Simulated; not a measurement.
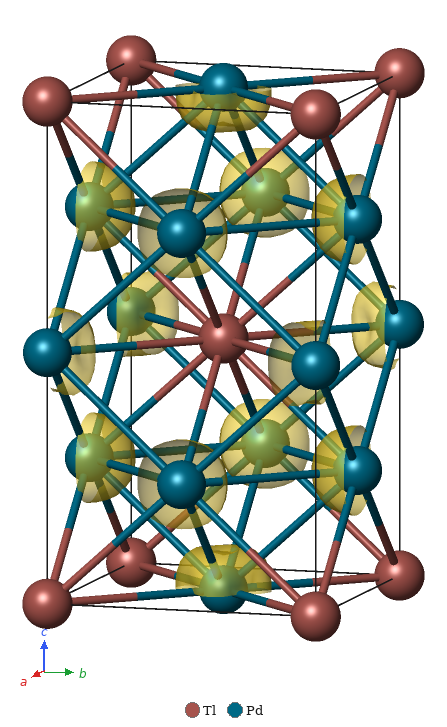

The picture shows: TlPd3. Density of the Kohn–Sham states from 0.0 to +1.2 eV about the Fermi level (the empty states just over the Fermi level), scaled to one electron a cell: yellow surface at 0.05 1/Å³, in the conventional cell seen slightly off an axis.

Space group I4/mmm; the calculation finds a residual pressure of about 8 GPa at this fixed cell. Spin-orbit coupling, left out here, splits and shifts the levels of such heavy elements, by tenths of an eV up to several eV.

Method: DFT PBE, scalar-relativistic, plane waves, PAW.

Core electrons are frozen (PAW), so the fields are smoothed inside the atomic spheres.

Question: Which atoms and orbitals make up these states?

Answer: Projected on a minimal set of atomic orbitals (Löwdin), they are Pd 4d (50 %) and Tl 6p (40 %).
In space (atomic cells sized by Bader volumes) the density divides as Pd about 85 % and Tl about 15 %. The two measures disagree here: the projection uses a minimal set of atomic orbitals, while the spatial cells share out diffuse density by volume.

The run took 21 s on 1 thread of Arm Neoverse N1, with other jobs on the host, peak memory 0.43 GiB.
